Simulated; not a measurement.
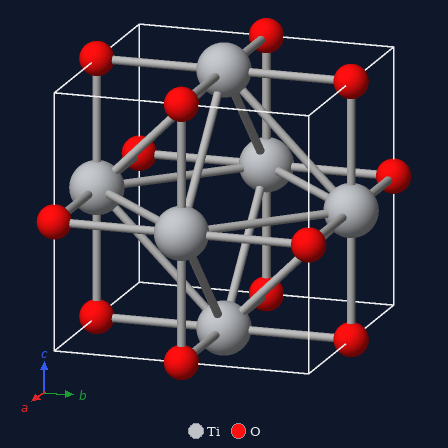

System: TiO, space group Pm-3m (No. 221). The picture shows the cell.

Structure:
```
CELL_PARAMETERS angstrom
4.03351 0.00000 0.00000
0.00000 4.03351 0.00000
0.00000 0.00000 4.03351
ATOMIC_POSITIONS crystal
Ti 0.50000 0.50000 0.00000
Ti 0.00000 0.50000 0.50000
Ti 0.50000 0.00000 0.50000
O 0.00000 0.50000 0.00000
O 0.50000 0.00000 0.00000
O 0.00000 0.00000 0.50000
```

Computed with an electronic-structure code: all atoms of one element of a crystal moved along a line, all else fixed, by plane-wave density functional theory with PAW datasets, free energies less that of the undisturbed cell, pressure positive in compression; scalar-relativistic. Level: PBEsol, no spin polarisation.

```csv
setting,value
wave cutoff,420 eV
k mesh,12×12×12
occupations,Gaussian
smearing width,0.15 eV
k shift,"(0, 0, 0) (mesh steps)"
start,relaxed
moved element,O
direction,"(-1, 0, 0) (Cartesian unit vector)"
```

Predict the energy change, force along the direction (sum over moved atoms) and pressure against displacement. The displacement takes the values −0.100, −0.050, 0.000, 0.075 Å.

The energy rises on both sides of the starting structure, which is therefore the lowest of these points. The energy change is 0.1271 eV/cell at displacement −0.100 Å and 0.0710 eV/cell at 0.075 Å; the lowest computed point is at displacement 0.000 Å (0.0000 eV/cell), and no other minimum shows. The force along the direction (sum over moved atoms) falls from 2.58 eV/Å at displacement −0.100 Å to −1.91 eV/Å at 0.075 Å, and changes sign near 0.000 Å. The pressure goes from 1.217 GPa at displacement −0.100 Å to 0.696 GPa at 0.075 Å, not monotonically, with a low of 0.032 GPa at 0.000 Å.

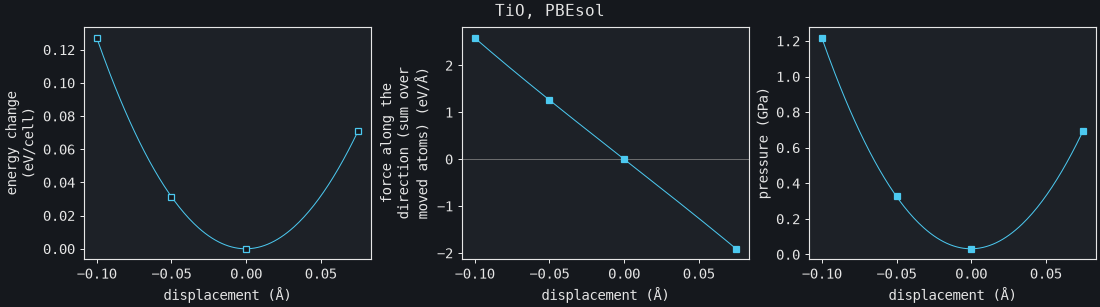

Caveats: no spin polarisation, a magnetic state may lie lower.

Run times: 4 of the runs behind this (PBEsol single point; inputs of 6 atoms) took 22 to 61 s of wall time each, on one thread of Intel Xeon at 2.5 GHz (Skylake/Cascade Lake). Launch command: `dft run input.yaml --threads 1 --pin off --max-ram 2560MiB --backend cpu --events-out ev --progress --plain --runs-dir out`. The hosts were shared, so the times are rough. The program was a development build.
